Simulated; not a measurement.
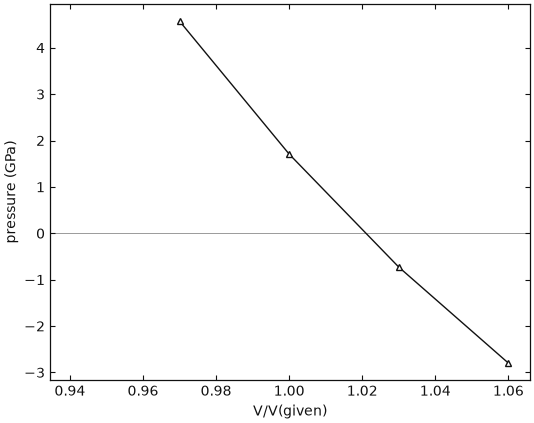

The figure shows the pressure against V/V(given) for LaS, space group Fm-3m (No. 225).

Cell as given: a = 4.131 Å, b = 4.131 Å, c = 4.131 Å, α = 60.00°, β = 60.00°, γ = 60.00°; 2 atoms.

Calculation: periodic Kohn-Sham DFT of a crystal at fixed atoms, scaled to the stated factor times the given cell; pressure positive in compression. Level: PBE.

method frozen-core PAW; relativity scalar; k mesh 9×9×9; occupations Fermi–Dirac; smearing width 0.01 eV; wave cutoff 420 eV; PAW set soft_2.

V(given) is 24.92 Å³/atom.

The point at V/V(given) 0.941 is left out of the plot. What does the calculation give there?

```csv
V/V(given),pressure (GPa)
0.941,7.9
```

Note: no spin-orbit coupling on heavy atoms.

Run times: 5 timed runs behind this (inputs of 2 atoms) needed 2 to 8.5 s of wall time each (median 2.1 s), on one thread (processor not recorded). The program was a development build.
